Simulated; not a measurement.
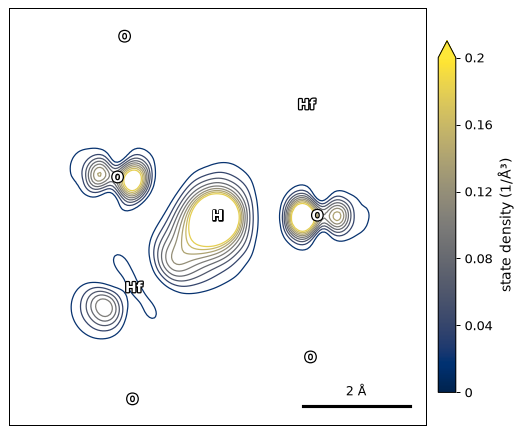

The picture shows: Interstitial H in HfO2 (48-site supercell, relaxed). Density of the Kohn–Sham states between +0.61 and +0.95 eV from the Fermi level (set midway between the highest filled and lowest empty level), scaled to one electron: a map on a plane through the defect site (centre) and two of its neighbours; periodic copies of the defect may show near the edges.

Host space group P4_2/mnm; k mesh 2×2×1, Gaussian smearing of 0.05 eV; spin-polarised. The H atom has relaxed 0.8 Å away from where it was put; distances are from its end position. The host cell comes from a database of computed structures, not from a measurement. Periodic copies of the defect are only 7.5 Å apart, so its states may overlap. The defect started at one place with small seeded moments; other sites and spin states weren't tried.

Level of theory: DFT PBE, scalar-relativistic, plane waves, PAW.

Core electrons are frozen (PAW), so the fields are smoothed inside the atomic spheres.

Q: Is this a localised defect state, and where does it sit?

A: The state is localised: about 90 % of it stands above the even share that like atoms far from the site hold, and about 80 % lies on the six atoms within 2.3 Å of the site, out of 49. The largest shares are on the H atom at the site (35 %), one Hf atom 2.1 Å from the site (10 %), one O atom 1.9 Å from the site (10 %) and one O atom 2.0 Å from the site (10 %).
- Shares are sums over atomic cells sized by the Bader volumes.
- Projected on a minimal set of atomic orbitals, a measure other than the cells, its character is H 1s (40 %), Hf 5d (30 %) and O 2p (25 %).
- The window holds 1 spin-orbital, empty, all of one spin.
- The perfect supercell's gap on this k mesh is 4.0 eV (semilocal functionals narrow gaps, and a coarse mesh can miss the band edges).

Run times: 4 timed runs behind this (inputs of 48 to 49 atoms) took 23 s to 14 min of wall time each, on 4 threads of Arm Neoverse N1. Launch command: `dft run input.yaml --threads 4 --pin off --max-ram 10240MiB --backend cpu --events-out ev --progress --plain --runs-dir out`. The machines were shared with other jobs. The program was a development build.
